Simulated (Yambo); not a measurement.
System: rocksalt CaS, space group Fm-3m, 2 atoms in the primitive cell; cubic a = 5.686 Å. Starting point: LDA, PseudoDojo 0.4.1 SR LDA standard, no spin polarisation, no spin-orbit coupling, 6×6×6 k mesh, 980 eV cutoff, fixed occupations (Yambo 5.3.0). Many-body step: HF with cutoff of exchange and Vxc 72 Ry.

In LDA the smallest gap over these k points is 2.14 eV, with direct gaps of 2.97 eV at X and 3.90 eV at Γ.

What does HF give?

Over the k points that were corrected, the smallest gap goes from 2.14 eV in LDA (Γ to X) to 10.11 eV in HF (Γ to X), a change of +7.97 eV (+372 %). Counted from the valence top, the lowest empty level moves by +7.97 eV at X and +7.66 eV at Γ: a spread of 0.31 eV on a mean of 7.81 eV, so one scissor shift describes this level well. Only two empty levels a point were corrected, so a higher one could drop under them. The top filled level also moves against the valence top, by −0.35 eV at X.

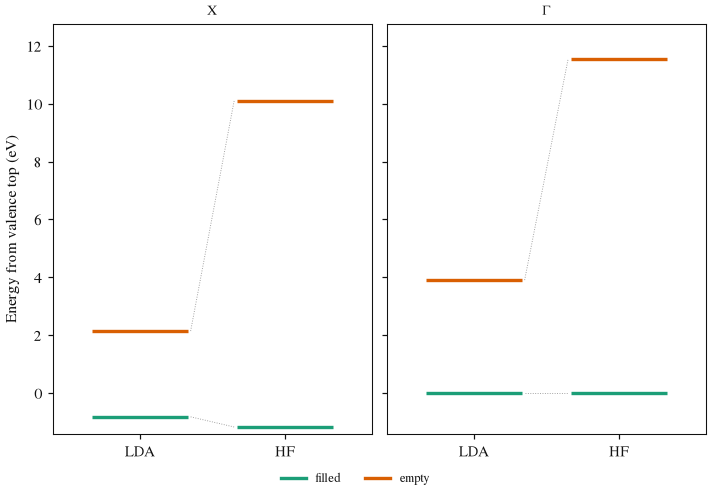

Levels at X and Γ in LDA and in HF, each set counted from its own valence top. Only the states that were corrected are drawn, so degenerate partners can be missing.

| k point | LDA direct gap (eV) | HF direct gap (eV) |
| --- | --- | --- |
| X | 2.97 | 11.29 |
| Γ | 3.90 | 11.56 |

Hartree-Fock has no screening and overstates gaps by far. The k mesh is thin for exact exchange.

Time and hardware: the Yambo run behind this (2 atoms in its input) took 2.7 s (wall time) on one thread of Intel Xeon Platinum 8259CL (Skylake/Cascade Lake). The host was shared with other jobs, which can slow a run. The ground-state run before it isn't counted.
